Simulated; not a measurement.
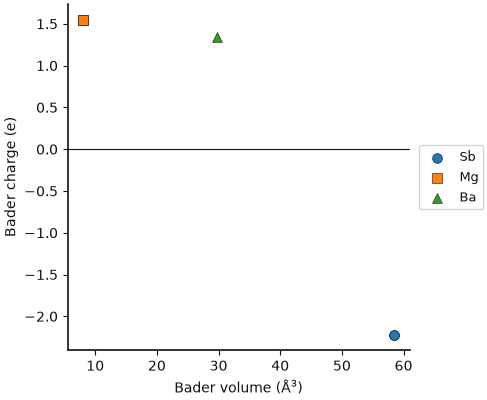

Bader charges of the atoms (positive: electrons lost), against the volumes of their basins.

Structure: BaMg2Sb2, space group P-3m1 (No. 164), 5 atoms in the cell.

Computed with an electronic-structure code: DFT r2SCAN, scalar-relativistic, plane waves, PAW, no spin polarisation, 6×6×4 k mesh, 500 eV cutoff, Gaussian smearing of 0.02 eV.

### Which way does charge flow, and how much?

The Bader charges are Mg +1.55 e, Ba +1.34 e and Sb −2.22 e. Summed over the cell, Mg gives up most (3.1 e) and Sb takes most (4.4 e).

### Which atoms take the most room?

Sb has the largest basins, 58.5 Å³ on average, and Mg the smallest, 8.1 Å³.

A run of the r2SCAN single point behind this (5 atoms in its input) needed 2.2 min (wall time) on one thread of Arm Neoverse V1, with a peak memory of 1 GiB. The host was shared, and the program was a development build.
